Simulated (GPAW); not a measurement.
# NdAs (P4/mmm) in GPAW: reference runs

How does NdAs come out in PBE? The cell is run as given.

Everything below comes from runs of GPAW 26.7.0. Logs are shortened: lines on timing, memory, paths and dates and some standing lists are left out, and cuts for length are marked. The log counts tension as positive stress, the text compression.

### 1 Starting point

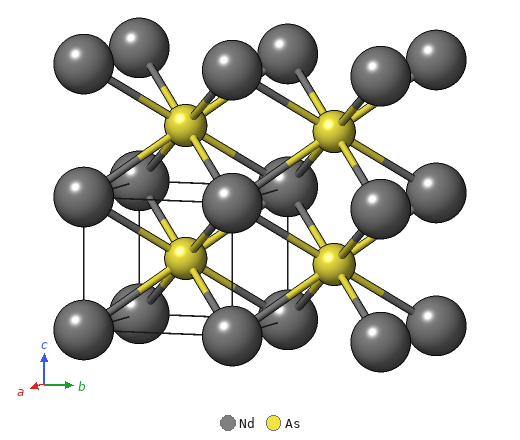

The structure, seen slightly off an axis (neodymium grey, arsenic yellow).

The cell comes from a database or a generator and needn't be the stable form of this composition.

### 2 Single point, PBE, collinear spin, ferromagnetic start

run.py

```python
from ase import Atoms
from ase.dft.bandgap import bandgap
from ase.io import write
from ase.units import Bohr, GPa
from gpaw import GPAW, PW
from gpaw.elf import elf_from_dft_calculation

atoms = Atoms(['Nd', 'As'],
              cell=[[3.88381, 0.0, 0.0],
                    [0.0, 3.88381, 0.0],
                    [0.0, 0.0, 3.276625]],
              scaled_positions=[[0.0, 0.0, 0.0],
                                [0.5, 0.5, 0.5]],
              pbc=True)
atoms.set_initial_magnetic_moments([3.0, 0.0])

calc = GPAW(mode=PW(800),
            xc='PBE',
            kpts={'size': (7, 7, 8), 'gamma': True},
            occupations={'name': 'fermi-dirac', 'width': 0.05},
            nbands=22,
            convergence={'density': 1e-05, 'energy': 1e-05},
            maxiter=150,
            txt='gpaw.txt')
atoms.calc = calc
energy = atoms.get_potential_energy()
forces = atoms.get_forces()
stress = atoms.get_stress()
calc.write('gs.gpw')
write('result.traj', atoms)
print(f'Energy: {energy:.6f} eV')
print('Forces (eV/A):')
print(forces.round(4))
print('Stress (GPa):', (stress / GPa).round(3))
print('Moments:', calc.get_magnetic_moments().round(3))
print('Fermi level:', round(calc.get_fermi_level(), 4), 'eV')
print(f'Gap: {bandgap(calc)[0]:.4f} eV, direct: {bandgap(calc, direct=True)[0]:.4f} eV')

# fields on the real-space grid
write('density.cube', atoms, data=calc.get_pseudo_density() * Bohr**3)
write('potential.cube', atoms, data=calc.get_electrostatic_potential())
write('spin.cube', atoms, data=(calc.get_pseudo_density(spin=0) - calc.get_pseudo_density(spin=1)) * Bohr**3)
write('elf.cube', atoms, data=elf_from_dft_calculation(calc).data)
```

Potentials or basis: GPAW PAW data sets (gpaw-data 1.2.1), pw.

Run with:

```console
> OMP_NUM_THREADS=1 python run.py
```

gpaw.txt:

```text
__  _  _
 | _ |_)|_||  |
 |__||  | ||/\| - 26.7.0

Input parameters:
  mode=PW(ecut=800.0),
  convergence={'density': 1e-05, 'energy': 1e-05},
  kpts=MonkhorstPack(size=(7, 7, 8), gamma=True),
  maxiter=150,
  nbands=22,
  occupations=Occupations(name='fermi-dirac', width=0.05),
  xc=XC(name='PBE')

Diagonalizing LCAO Hamiltonian
Converting LCAO to pw mode
   .---------.
  /|         |
 * |         |
 | |   As    |
 | .---------.
 |/         /
 Nd--------*

Atoms  # Å, Bohr magnetons
|   | symbol |        x |        y |        z |    initial magnetic moments |
|---|--------|----------|----------|----------|-----------------------------|
| 0 |     Nd | 0.000000 | 0.000000 | 0.000000 | ( 0.0000,  0.0000,  3.0000) |
| 1 |     As | 1.941905 | 1.941905 | 1.638313 | ( 0.0000,  0.0000,  0.0000) |

Unit cell  # Å
| periodic |        x |        y |        z |  lengths |    angles |
|----------|----------|----------|----------|----------|-----------|
|      yes | 3.883810 | 0.000000 | 0.000000 | 3.883810 | 90.000000 |
|      yes | 0.000000 | 3.883810 | 0.000000 | 3.883810 | 90.000000 |
|      yes | 0.000000 | 0.000000 | 3.276625 | 3.276625 | 90.000000 |

Number of symmetries: 16
Symmetry operations  # r_c * U_cc + t_c -> r_c
|    | kind |            matrix            |
|----|------|------------------------------|
|  0 |  E   |  1, 0, 0,  0, 1, 0,  0, 0, 1 |
|  1 |  σ   |  1, 0, 0,  0, 1, 0,  0, 0,-1 |
|  2 |  σ   |  1, 0, 0,  0,-1, 0,  0, 0, 1 |
|  3 |  C2  |  1, 0, 0,  0,-1, 0,  0, 0,-1 |
|  4 |  σ   |  0, 1, 0,  1, 0, 0,  0, 0, 1 |
|  5 |  C2  |  0, 1, 0,  1, 0, 0,  0, 0,-1 |
|  6 |  C4  |  0, 1, 0, -1, 0, 0,  0, 0, 1 |
|  7 |  S4  |  0, 1, 0, -1, 0, 0,  0, 0,-1 |
|  8 |  C4  |  0,-1, 0,  1, 0, 0,  0, 0, 1 |
|  9 |  S4  |  0,-1, 0,  1, 0, 0,  0, 0,-1 |
| 10 |  σ   |  0,-1, 0, -1, 0, 0,  0, 0, 1 |
| 11 |  C2  |  0,-1, 0, -1, 0, 0,  0, 0,-1 |
| 12 |  σ   | -1, 0, 0,  0, 1, 0,  0, 0, 1 |
| 13 |  C2  | -1, 0, 0,  0, 1, 0,  0, 0,-1 |
| 14 |  C2  | -1, 0, 0,  0,-1, 0,  0, 0, 1 |
| 15 |  i   | -1, 0, 0,  0,-1, 0,  0, 0,-1 |

BZ-sampling:
  Number of BZ points: 392
  Number of IBZ points: 50

  Monkhorst-Pack size: [7, 7, 8]
  Monkhorst-Pack shift: [0.0, 0.0, 0.0625]

K-points  # in reciprocal-cell coordinates
|     |                                coordinates |     weight |
|-----|--------------------------------------------|------------|
|   0 | (  0.00000000,   0.00000000,   0.00000000) | 0.00255102 |
|   1 | (  0.00000000,   0.00000000,   0.12500000) | 0.00510204 |
|   2 | (  0.00000000,   0.00000000,   0.25000000) | 0.00510204 |
|   3 | (  0.00000000,   0.00000000,   0.37500000) | 0.00510204 |
|   4 | (  0.00000000,   0.00000000,   0.50000000) | 0.00255102 |
|   5 | (  0.14285714,   0.00000000,   0.00000000) | 0.01020408 |
|   6 | (  0.14285714,   0.00000000,   0.12500000) | 0.02040816 |
|   7 | (  0.14285714,   0.00000000,   0.25000000) | 0.02040816 |
|   8 | (  0.14285714,   0.00000000,   0.37500000) | 0.02040816 |
|   9 | (  0.14285714,   0.00000000,   0.50000000) | 0.01020408 |
| ... |                                            |            |
|  49 | (  0.42857143,   0.42857143,   0.50000000) | 0.01020408 |

Plane wave coefficients: 2559
Cutoff: 800.0 eV

Spin-components: 2 (collinear spins)
Bands:           22
Projectors:      13
Spin-degeneracy: 1
Datatype:        complex128

Parallelization:
  kpt:    1
  domain: 1
  band:   1

Density:
  Valence electrons: 19.0
  Components: 2
  Grid points: [27 27 24]
  Charge: 0.0  # |e|

Potential:
  Grid points: [27 27 24]

species:
  Nd:
    name:    Neodymium
    Z:       60.0
    valence: 14
    core:    46
    charge:  0.0  # [|e|]
    compensation charges:
      type: gauss
      rc: 0.35  # [Å]
      lmax: 2
    cutoffs:
      filter: 1.17  # [Å]
      core: 2.04  # [Å]
    projectors
    | kind |    occ | energy [eV] | rcut [Å] |
    |------|--------|-------------|----------|
    |   5s |  2.000 |     -40.464 |    1.164 |
    |   6s |  2.000 |      -3.502 |    1.164 |
    |   5p |  6.000 |     -22.090 |    1.164 |
    |   6p |  0.000 |      -1.232 |    1.164 |
    |   5d |  0.000 |      -1.918 |    1.164 |
    |   4f |  4.000 |      -1.747 |    1.164 |
    |    d |        |      25.294 |    1.164 |
    |    f |        |      25.464 |    1.164 |

    Using partial waves for Nd as LCAO basis

  As:
    name:    Arsenic
    Z:       33.0
    valence: 5
    core:    28
    charge:  0.0  # [|e|]
    compensation charges:
      type: gauss
      rc: 0.33  # [Å]
      lmax: 2
    cutoffs:
      filter: 1.87  # [Å]
      core: 2.96  # [Å]
    projectors
    | kind |    occ | energy [eV] | rcut [Å] |
    |------|--------|-------------|----------|
    |   4s |  2.000 |     -14.487 |    1.058 |
    |   4p |  3.000 |      -5.196 |    1.058 |
    |    s |        |      12.725 |    1.058 |
    |    p |        |      22.016 |    1.058 |
    |    d |        |       0.000 |    1.058 |

    Using partial waves for As as LCAO basis

Reference energy: -323383.868127  # eV

eigensolver:
  PPCG
  Converge bands: occupied
  niter=2

density mixing:
  MSR1-Mixer
  Pratt-step length: 0.05
  Maximum mixing coefficient: 0.75
  Old densities: 10
  SVD Regularization: 0.005
  Good broyden scale: 1.0
  Trust region scale: 1.0
  Backstep threshold: 4.0
  History deletion threshold: 6.0
  Fourier metric: weight=20.0, sigma=0.015

occupation numbers:
  Fermi-Dirac:
    width: 0.0500  # eV

poisson solver:
  ecut: 6400.0  # eV

xc functional:
  name: PBE with 2 nearest neighbor stencil

convergence criteria:
- Maximum integral of absolute [dens]ity change: 1e-05 electrons / valence electron
- Maximum [total energy] change in last 3 cyles: 1e-05 eV / valence electron
- Maximum integral of absolute [eigenst]ate change: 4e-08 eV^2 / valence electron
maximum number of iterations: 150

SCF iterations
|iter     | |      energy | eigst |  dens |  magmom |
|---------|-|-------------|-------|-------|---------|
|iter:   1| |  -22.172992 | +0.02 |       |  +3.0058|
|iter:   2| |  -14.502341 | -1.11 | -0.33 |  +2.8829|
|iter:   3| |  -14.031094 | -0.38 | -0.56 |  +2.7715|
|iter:   4| |  -12.293054 | -1.27 | -0.49 |  +2.9310|
|iter:   5| |  -12.358019 | -2.49 | -1.18 |  +3.1005|
|iter:   6| |  -12.506063 | -2.67 | -1.12 |  +3.3821|
|iter:   7| |  -12.374913 | -2.69 | -1.09 |  +3.4914|
|iter:   8| |  -12.371369 | -3.94 | -1.69 |  +3.5136|
|iter:   9| |  -12.371058 | -3.39 | -1.83 |  +3.5431|
|iter:  10| |  -12.372145 | -3.93 | -2.23 |  +3.5646|
|iter:  11| |  -12.372310 | -4.76 | -2.46 |  +3.5770|
|iter:  12| |  -12.372302c| -6.06 | -2.91 |  +3.5790|
|iter:  13| |  -12.372372c| -5.81 | -3.27 |  +3.5832|
|iter:  14| |  -12.372382c| -7.07 | -3.99 |  +3.5838|
|iter:  15| |  -12.372386c| -7.67c| -4.45 |  +3.5841|
|iter:  16| |  -12.372384c| -8.66c| -5.01c|  +3.5841|

Converged in 16 steps
Energy contributions relative to reference atoms: (reference = -323383.868127)

Energy contributions:
  Kinetic:         -31.886609
  Coulomb:          26.031891
  Zero:              1.489463
  External:          0.000000
  Xc:               -7.943740
  Entropy:          -0.126778
  Spinorbit:         0.000000
  ----------------------------
  Free energy:     -12.435773
  Extrapolated:    -12.372384

dipole moment: (-23.703792, -23.703792, -19.998001)  # |e|*Ang

Total magnetic moment: (0.000000, 0.000000, 3.584100)

Local magnetic moments
|        x |        y |         z |
|----------|----------|-----------|
| 0.000000 | 0.000000 |  3.259886 |  # Nd   0
| 0.000000 | 0.000000 | -0.067505 |  # As   1

Fermi level: 9.482
Eigenvalues  # (at kpt = [0.000, 0.000, 0.000])
| band index |      eig [eV] | occ [0-1] |      eig [eV] | occ [0-1] |
|------------|---------------|-----------|---------------|-----------|
|          0 |       -27.889 |     1.000 |       -26.259 |     1.000 |
|        ... |               |           |               |           |
|          2 |        -8.922 |     1.000 |        -7.677 |     1.000 |
|          3 |        -8.367 |     1.000 |        -7.028 |     1.000 |
|          4 |        -1.806 |     1.000 |        -1.826 |     1.000 |
|          5 |         8.547 |     1.000 |         9.005 |     1.000 |
|          6 |         8.577 |     1.000 |         9.005 |     1.000 |
|          7 |         8.577 |     1.000 |         9.235 |     0.993 |
[... 8 lines left out ...]
|         16 |        11.823 |     0.000 |        12.781 |     0.000 |
|         17 |        12.916 |     0.000 |        13.470 |     0.000 |
|        ... |               |           |               |           |
|         21 |        18.809 |     0.000 |        19.098 |     0.000 |

No gap
No difference between direct/indirect transitions

Forces  # eV/Ang
|        x |        y |       z |
|----------|----------|---------|
|  0.00000 |  0.00000 | 0.00000 |  # Nd   0
| -0.00000 | -0.00000 | 0.00000 |  # As   1

Stress tensor  # eV/Ang^3
|        x |        y |        z |
|----------|----------|----------|
| 0.010876 | 0.000000 | 0.000000 |
| 0.000000 | 0.010876 | 0.000000 |
| 0.000000 | 0.000000 | 0.019431 |

# Writing to gs.gpw (mode='')
```

Wall time 2.1 min (1 thread of Arm Neoverse V2, shared host); peak memory 0.31 GiB.

What came out:

```
Free energy            : -12.4358 eV
Pressure               : -2.2 GPa
Band gap on the k mesh : none (metal or under the smearing width)
Net moment             : 3.58 μB per cell
Site moments           : Nd +3.26; As -0.07 μB
```

Stress tensor (GPa, compression positive):
```
-1.74  0.00  0.00
 0.00 -1.74  0.00
 0.00  0.00 -3.11
```

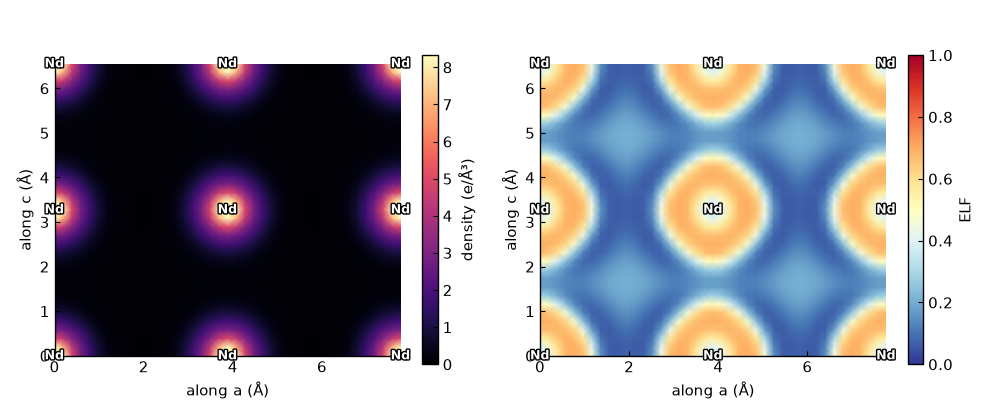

Density (left) and ELF (right) in the ac plane at y = 0.000 (fractional), which holds Nd. Only atoms in the plane are labelled; the density scale stops at 8.33 e/Å³. Both are smooth PAW fields of the valence electrons: close to the nuclei they are not physical.

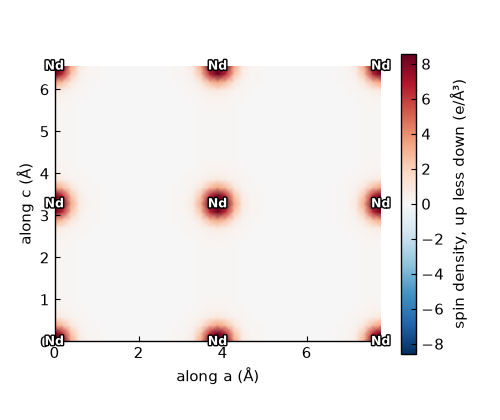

Spin density in the ac plane at y = 0.000 (fractional), which holds Nd.

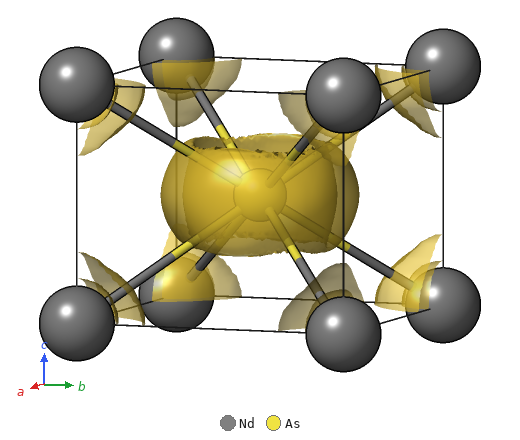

Surface of ELF = 0.67, just under the lower of the main maxima, in one cell; it is cut at the cell's faces.

Maxima of ELF: 0.73 beside As, off the lines to its neighbours, 1.1 Å from As.

Caveat: one-centre terms of the f shell are cut off; the magnetic or orbital state may not be the lowest; spin-orbit coupling is left out, which moves the levels of the heavy elements; without U or exact exchange the open f shell lies at the Fermi level, which spoils levels, moments and volumes.
